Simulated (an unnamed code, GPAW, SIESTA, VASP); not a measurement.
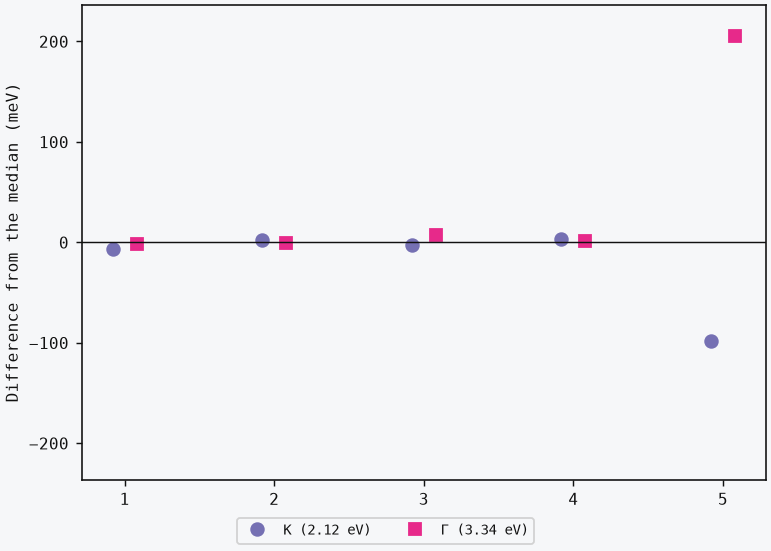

Lowest conduction level at each named k point, counted from the valence-band top at Γ, for MgAl₂C₂, space group P-3m1 (No. 164), 5 atoms in the cell; a = 3.377 Å, c = 5.817 Å (hexagonal axes). Five runs by four programs used PBE (no spin polarisation, no spin-orbit coupling) on the same cell and 9×9×5 k mesh. The plot shows each result less the median of the plane-wave and all-electron runs, which the legend gives. The smallest gap over all k points computed is less than these values: 1.64 eV in the unnamed code, from the valence top at Γ to the conduction bottom at a point off the named ones.

The programs are the unnamed code, unnamed-code LAPW, GPAW, SIESTA and VASP. Which number lies farthest out, and which program is it likely to be?

Number 5, off by +206 meV at Γ; it is SIESTA (local basis). The numbers: 1 VASP; 2 unnamed-code LAPW; 3 GPAW; 4 the unnamed code; 5 SIESTA.

The plane-wave and all-electron programs (unnamed code, GPAW, VASP and unnamed-code LAPW) agree within 10 meV at these points; their potentials differ as well, also in the shells treated as valence. SIESTA departs by up to +206 meV (at Γ).

| program | kind | valence electrons | K (eV) | Γ (eV) |
| --- | --- | --- | --- | --- |
| VASP | plane waves | 16 | 2.112 | 3.334 |
| unnamed-code LAPW | all-electron | – | 2.121 | 3.335 |
| GPAW | plane waves | 24 | 2.116 | 3.343 |
| unnamed code | plane waves | 24 | 2.122 | 3.337 |
| SIESTA | local basis | 24 | 2.020 | 3.541 |

Settings. VASP PAW PBE potentials, release 64 (Al, Mg, C), 520 eV cutoff, Fermi-Dirac smearing of 0.05 eV (VASP). all-electron LAPW, Fermi-Dirac smearing of 0.05 eV (unnamed code). GPAW PAW data sets (gpaw-data 1.2.1), 800 eV cutoff, Fermi-Dirac smearing of 0.05 eV (GPAW). Unnamed-code PAW, 420 eV cutoff, Fermi-Dirac smearing of 0.05 eV (unnamed code). PseudoDojo 0.4 standard (PBE files), Fermi-Dirac smearing of 0.05 eV (SIESTA 5.4.2).

LDA, GGA and most meta-GGA functionals understate gaps. SIESTA: the basis of atomic orbitals isn't converged, which shifts gaps and empty levels.

Wall-clock times with 5 atoms in the input: PBE single point in the unnamed code (2 runs), 1.4 to 9.9 s each on 2 to 4 threads. The hosts were shared, so the times are rough. The unnamed code was a development build.
